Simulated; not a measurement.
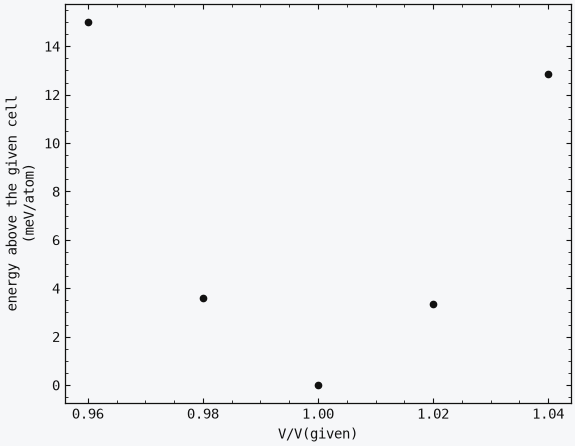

The picture above shows the energy above the given cell against V/V(given) for As₂Ru, space group Pnnm (No. 58).

The given structure:
```
CELL_PARAMETERS angstrom
5.42066 0.00000 0.00000
0.00000 6.15903 0.00000
0.00000 0.00000 2.94848
ATOMIC_POSITIONS crystal
As 0.16881 0.36519 0.00000
As 0.83119 0.63481 0.00000
As 0.66881 0.13481 0.50000
As 0.33119 0.86519 0.50000
Ru 0.00000 0.00000 0.00000
Ru 0.50000 0.50000 0.50000
```

Calculation: plane-wave density functional theory, PAW datasets, Gaussian smearing 0.05 eV: equation of state, the given zero-pressure cell scaled in volume with shape and atoms relaxed. Level: RPBE with D4, no spin polarisation. The state reached is without moments.

exact exchange fraction 0; fraction rule fixed; exchange screening 0 1/Å; wave cutoff 420 eV; k mesh 4×4×8.

V(given) is 16.41 Å³/atom.

From this curve and the settings, what does the calculation give for the pressure at the same points?

The pressure falls from 7.62 GPa at V/V(given) 0.96 to −6.05 GPa at 1.04, and changes sign near 1.00.

```json
{"V/V(given)": "0.96", "pressure (GPa)": "7.62"}
{"V/V(given)": "0.98", "pressure (GPa)": "3.59"}
{"V/V(given)": "1.00", "pressure (GPa)": "-0.01"}
{"V/V(given)": "1.02", "pressure (GPa)": "-3.21"}
{"V/V(given)": "1.04", "pressure (GPa)": "-6.05"}
```

Caveats: a gap on the mesh alone may be smaller or close between its points.

Timing: 5 of the runs behind this (inputs of 6 atoms) needed 8.8 to 17 s of wall time each (median 16 s), on 4 threads of Arm Neoverse V1. Launch command: `dft run input.yaml --threads 4 --pin off --max-ram 8192MiB --backend cpu --events-out ev --progress --plain --runs-dir out`. The hosts were shared, so the times are rough. The program was a development build.
